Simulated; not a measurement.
Consider Pt.

Input

```
crystal:
  lattice:
    - [-1.5821724, 1.58498199, 1.5212690784]
    - [1.60291519, -1.57977957, 1.5361878336]
    - [1.56748235, 1.56508952, -1.5162747552]
  atoms:
    - { symbol: Pt, position: [0.0, 0.0, 0.0] }
hamiltonian:
  xc: pbe
  pseudopotentials: { kind: paw }
kpoints:
  mp_grid: { grid: [12, 12, 12] }
scf:
  occupations: { method: fermi_dirac, width: 0.05 }
output:
  forces: true
  stress: true
  eigenvalues: true
  write_density: true
  write_potential: true
  elf: true
  volumetric_format: npy
```

Run with:

```sh
dft run input.yaml --threads 2 --pin off --max-ram 5632MiB --backend cpu --events-out ev --progress --plain --runs-dir out
```

Below, planes, directions and counts refer to the conventional cell (a = 2.68 Å, b = 2.71 Å, c = 2.71 Å, α = 108.41°, β = 111.00°, γ = 108.50°).

Space group P-1; a cell that goes back to a database of computed crystals (as listed there, or changed since), not necessarily the ambient phase; computed pressure about 9 GPa in this cell.

The calculation used Kohn-Sham DFT of a periodic cell, PBE, built-in PAW.

Question: What can the converged valence pseudo-density and electron localisation function tell about the bonding?

Answer: Pt–Pt (2.68 Å): ρ is about 0.43 e/Å³ halfway; the ELF is about 0.30 at the midpoint: no localised pair shows between them.
Pt–Pt (2.71 Å): ρ at the midpoint is about 0.41 e/Å³; the ELF is about 0.30 at the midpoint; no shared electron pair shows on this line.

Question: Does the calculation give a band gap?

Answer: It is metallic or semimetallic at this level of theory: no gap opens.

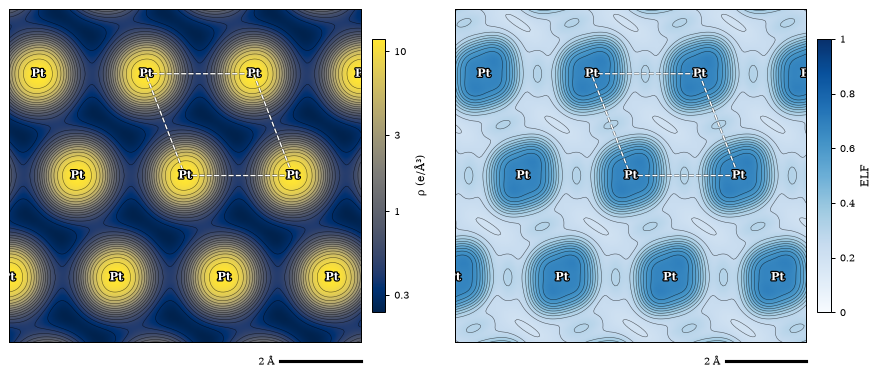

Computed valence pseudo-density and electron localisation function on the (010) plane of the conventional cell, in this order. 

The density is the valence pseudo-density of a PAW calculation; it isn't the true density close to the nuclei.

The PBE single point behind this took 18 s (wall time) on 2 threads of AMD EPYC (Zen 3), with a peak memory of 0.46 GiB. The host was shared, and the program was a development build.
